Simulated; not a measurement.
NiCl2 (space group R-3m, No. 166): coordinates from a relaxation with DFT PBE+D3(BJ), scalar-relativistic, plane waves, PAW.

```yaml
crystal:
  lattice:
    - [3.45203, 0.00000, 0.00000]
    - [-1.72602, 2.98955, 0.00000]
    - [0.00000, 0.00000, 17.19139]
  atoms:
    - { symbol: Ni, position: [0.00000, 0.00000, 0.00000] }
    - { symbol: Cl, position: [0.33333, 0.66667, 0.92378] }
    - { symbol: Cl, position: [0.00000, 0.00000, 0.74288] }
    - { symbol: Ni, position: [0.66667, 0.33333, 0.33333] }
    - { symbol: Cl, position: [0.00000, 0.00000, 0.25712] }
    - { symbol: Cl, position: [0.66667, 0.33333, 0.07622] }
    - { symbol: Ni, position: [0.33333, 0.66667, 0.66667] }
    - { symbol: Cl, position: [0.66667, 0.33333, 0.59045] }
    - { symbol: Cl, position: [0.33333, 0.66667, 0.40955] }
```

Describe how the polyhedra about Ni are linked (bonds: Cl–Ni below 2.7 Å).

Ni: NiCl6 octahedron, sharing edges with six neighbours.

They form layers of edge-sharing octahedra parallel to (001).

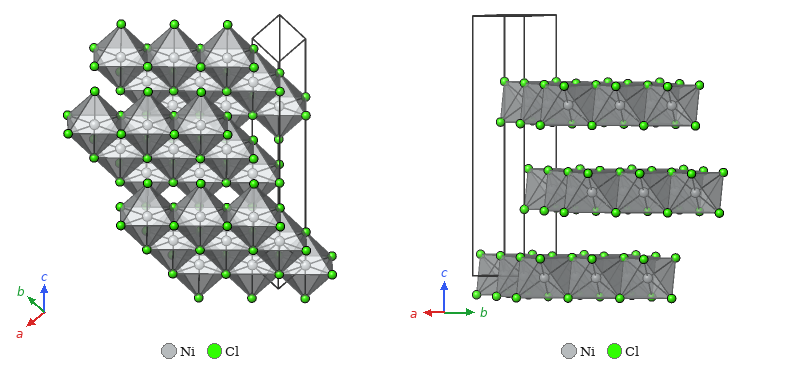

Polyhedra are drawn about Ni (bonds: Cl–Ni below 2.7 Å); other atoms are plain spheres. Two views of the same piece.

Timing: a run of the PBE+D3(BJ) cell relaxation behind this (3 atoms in its input) took 81 s of wall time on one thread of Arm Neoverse V1. Launch command: `dft run input.yaml --threads 1 --pin off --max-ram 2560MiB --backend cpu --events-out ev --progress --plain --runs-dir out`. The host was shared, and the program was a development build.
